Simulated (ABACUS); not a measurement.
**Energy of MnI₂ along an even scaling of the cell**

System: MnI₂ (P-3m1, 3 atoms in the cell).
Method: Kohn-Sham DFT of a periodic cell, PBEsol, PseudoDojo NC SR 0.4.1 PBEsol standard, spin-polarised (ABACUS 3.10.1).

The 7 runs differ only in the geometry, by an even scaling of the cell at fixed fractional positions. The structure derives from an entry of the Crystallography Open Database.

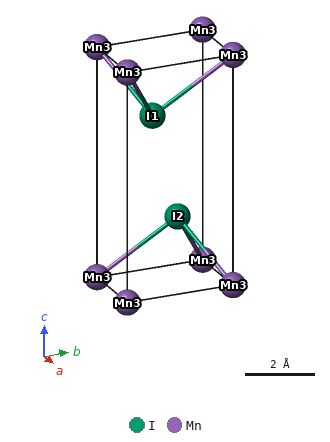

Figure 1. The structure of run 4 (ball-and-stick view of the cell of the calculation, seen slightly off an axis; atoms are numbered from 1 in the order of the input). An atom can appear more than once, as a periodic image.

## Input of run 4
```
INPUT_PARAMETERS
suffix              MnI2
calculation         scf
basis_type          pw
pseudo_dir          ./
symmetry            1
dft_functional      pbesol
ecutwfc             97
pseudo_rcut         7
nspin               2
nbands              21
ks_solver           dav
smearing_method     fd
smearing_sigma      0.00367493
scf_thr             1e-08
scf_nmax            100
mixing_type         broyden
mixing_beta         0.4
cal_force           1
cal_stress          1
kpar                4
```

## File STRU of run 4
```
ATOMIC_SPECIES
I 126.9045 I.upf
Mn 54.9380 Mn.upf

LATTICE_CONSTANT
1.8897261246

LATTICE_VECTORS
4.1600000000 0.0000000000 0.0000000000
-2.0800000000 3.6026656797 0.0000000000
0.0000000000 0.0000000000 6.8200000000

ATOMIC_POSITIONS
Direct

I
0.0
2
0.6666666667 0.3333333333 0.7500000000 1 1 1 mag 0
0.3333333333 0.6666666667 0.2500000000 1 1 1 mag 0

Mn
0.0
1
0.0000000000 0.0000000000 0.0000000000 1 1 1 mag 4
```

## File KPT of run 4
```
K_POINTS
0
Gamma
7 7 4 0 0 0
```

Command:
```bash
OMP_NUM_THREADS=1 mpirun -np 4 abacus > log
```

Run 5 differs from it as follows:
```diff
-4.1600000000 0.0000000000 0.0000000000
--2.0800000000 3.6026656797 0.0000000000
-0.0000000000 0.0000000000 6.8200000000
+4.1875504718 0.0000000000 0.0000000000
+-2.0937752359 3.6265250881 0.0000000000
+0.0000000000 0.0000000000 6.8651668792
```

## Results, with one run withheld

```tsv
run	volume per atom (Å³)	free energy per atom, from the lowest run given (meV)	pressure (GPa)	gap on the mesh (eV)
1	32.026	0.00	−0.51	0.96
2	32.708	3.68	−1.21	1.04
3	33.389	10.15	−1.83	1.12
4	34.071	19.09	−2.37	1.19
5	34.752	?	?	?
6	35.433	43.30	−3.29	1.31
7	36.115	58.09	−3.67	1.36
```

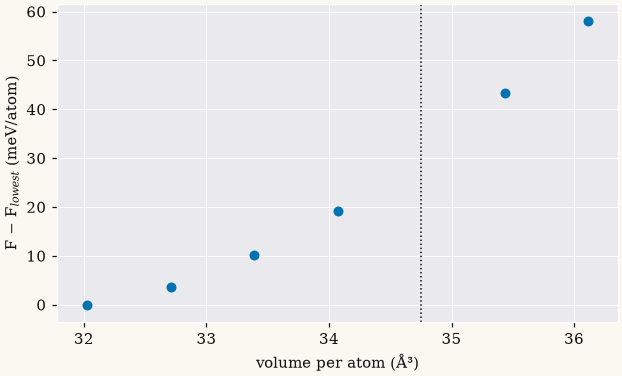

Figure 2. Free energy per atom of the runs given; the dotted line marks run 5.

What should run 5 give?

A cubic polynomial in V^(−2/3) (the Birch–Murnaghan form), fitted to the 6 runs given, misses them by at most 0.01 meV per atom. With x = V^(−2/3) − 0.09546 Å⁻², it reads F = 16.711 − 7464.2 x + 7.866e+05 x² + 2.7032e+06 x³ (meV per atom). At run 5 it gives 30.23 meV per atom, and the run itself gives 30.22. The slope of the fit gives a pressure −dF/dV of −2.86 GPa there, and the run prints −2.86 GPa. The fit has no minimum inside this range. The gap on the mesh goes, without turning, from 0.96 eV in run 1 to 1.36 eV in run 7; run 5 has 1.25 eV. These are gaps of this functional on this mesh, which can miss the band edges; they aren't the measured gap.

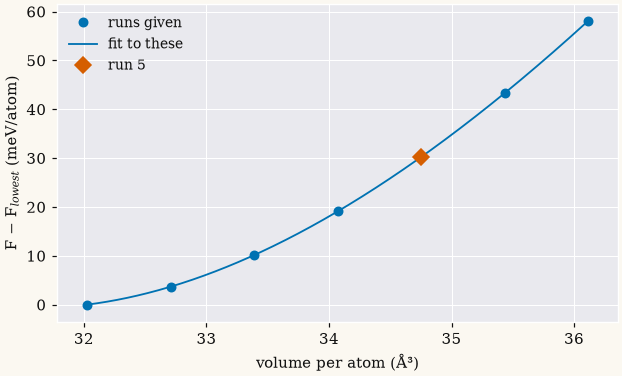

Figure 3. The fit and the withheld run.

## Some lines of the output (run 5)
```
[...]
 E_Fermi        0.3763499361         5.1205035735
 E_Fermi        0.3723669931         5.0663128529
 E_Fermi        0.3748193756         5.0996792292
 E_Fermi        0.3779589822         5.1423957676
 E_Fermi        0.3772403347         5.1326180676
 E_Fermi        0.3771291649         5.1311055240
 E_Fermi        0.3771795332         5.1317908200
 E_Fermi        0.3771574701         5.1314906372
 E_KS(sigma->0) -269.4525639221      -3666.0902100495
 E_Fermi        0.3771711482         5.1316767363
 final etot is -3666.0902102 eV
 EFERMI = 5.1316767363 eV
 TOTAL-PRESSURE: -28.591349 KBAR
 !FINAL_ETOT_IS -3666.0902102329987429 eV
```

Cost: 7 timed runs behind this (PBEsol equation of state; inputs of 3 atoms) took 62 s to 1.9 min of wall time each (median 70 s), on 4 MPI ranks of Intel Xeon Platinum 8488C (Sapphire Rapids). The hosts were shared with other jobs.
